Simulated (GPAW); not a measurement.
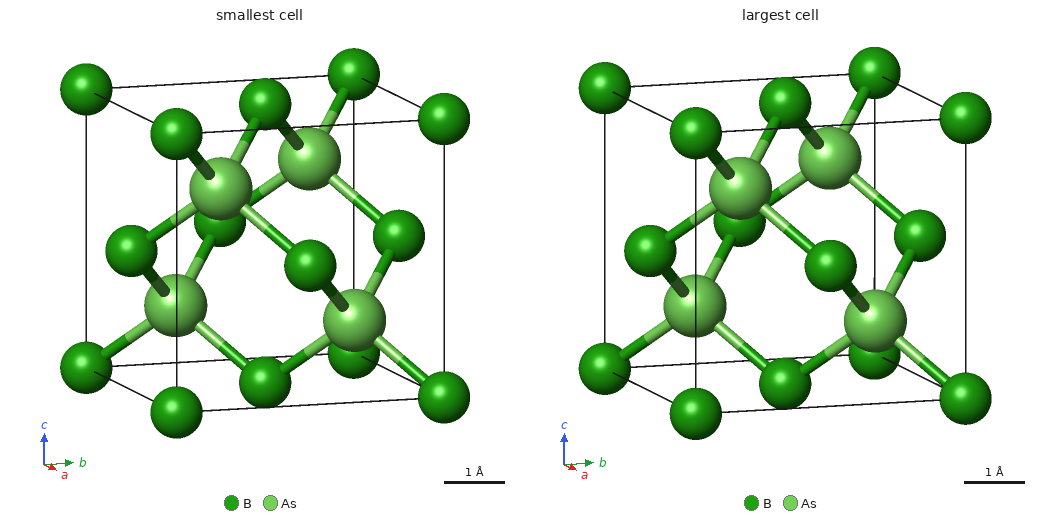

BAs, zinc blende type, space group F-43m (No. 216), relaxed (cell and atoms, zero pressure) with five choices of dispersion term on top of PBEsol; the smallest and the largest of the relaxed conventional cells are drawn to one scale (sticks follow a distance rule). The start was a structure as deposited in the Crystallography Open Database.

Alike in all runs: GPAW 26.7.0; functional PBEsol; potentials PAW data sets generated in the run's folder for this functional; cutoff 800 eV; k mesh 10 × 10 × 10 on the run's cell of 2 atoms; occupations fermi-dirac, width 0.05 eV; no spin polarisation; no spin-orbit coupling.

| level | volume (Å³/atom) | a (Å) | gap (eV) |
| --- | --- | --- | --- |
| D4 | 13.36 | 4.745 | 1.06 |
| none | 13.62 | 4.776 | 1.08 |
| D3(BJ)-ATM | 13.33 | 4.742 | 1.06 |
| D3 | 13.41 | 4.752 | 1.07 |
| D3(BJ) | ? | ? | ? |

**Fill in the row of D3(BJ).**

Volume 13.28 Å³/atom; a 4.737 Å; gap 1.06 eV. That is the smallest volume of all.

**Order the levels by the relaxed volume, smallest first.**

D3(BJ) (13.28 Å³/atom), D3(BJ)-ATM (13.33 Å³/atom), D4 (13.36 Å³/atom), D3 (13.41 Å³/atom), none (13.62 Å³/atom). Rows within a few tenths of a per cent can't be told apart.

Gaps are the least found on the k-mesh, which can miss the band edges.

Caveat: later steps reuse the first step's grids; semilocal functionals give gaps below the measured ones.

Run times: 5 timed runs behind this (inputs of 2 atoms) took 29 to 90 s of wall time each (median 44 s), on one thread of Arm Neoverse V1. Among them: PBEsol cell relaxation, 29 s; PBEsol+D3 cell relaxation, 44 s; PBEsol+D3(BJ) cell relaxation, 44 s; PBEsol+D4 cell relaxation, 90 s. This isn't a like-for-like benchmark. The hosts were shared with other jobs, which can slow a run.
